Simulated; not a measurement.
```
CELL_PARAMETERS angstrom
3.12282 0.00000 0.00000
0.00000 3.12282 0.00000
0.00000 0.00000 21.59084
ATOMIC_POSITIONS crystal
Ta 0.00000 0.00000 0.18526
N 0.50000 0.50000 0.18526
Ta 0.50000 0.50000 0.28904
N 0.00000 0.00000 0.28439
Ta 0.00000 0.00000 0.38324
N 0.50000 0.50000 0.39789
H 0.75000 0.75000 0.52526
```

A point of a scan over the structure, not its minimum; not relaxed (largest force 1.2 eV/Å); PAW files of the earlier set (soft_1); spin-polarised.

Theory: DFT PBE, scalar-relativistic, plane waves, PAW.

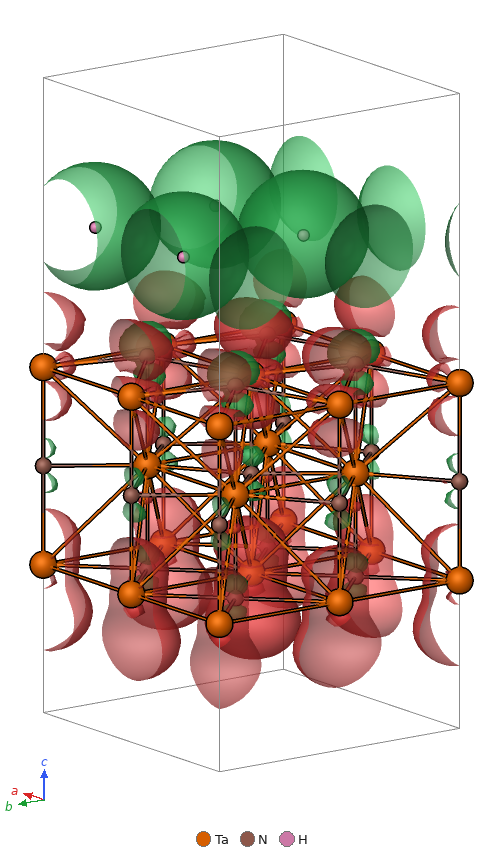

Ta3HN3 (slab). Isosurfaces of the spin density at +0.01 (green) and −0.01 e/Å³ (red), seen at an oblique angle. Sticks mark near contacts.

Core electrons are frozen (PAW), and the valence fields are smoothed inside the atomic spheres.

Where is the spin, and how is it ordered?

Answer. The largest spin moments sit on H: +0.7 μB in one cell of 7 atoms, with smaller moments on other sites: Ta (up to −0.06 μB): a single local moment. The cell of the calculation (7 atoms) carries 0.5 μB of net spin moment.

Time and hardware: the PBE single point behind this (7 atoms in its input) took 89 s of wall time on one thread of Arm Neoverse V2, with a peak memory of 0.55 GiB. The host was shared, so the time is rough. The program was a development build.
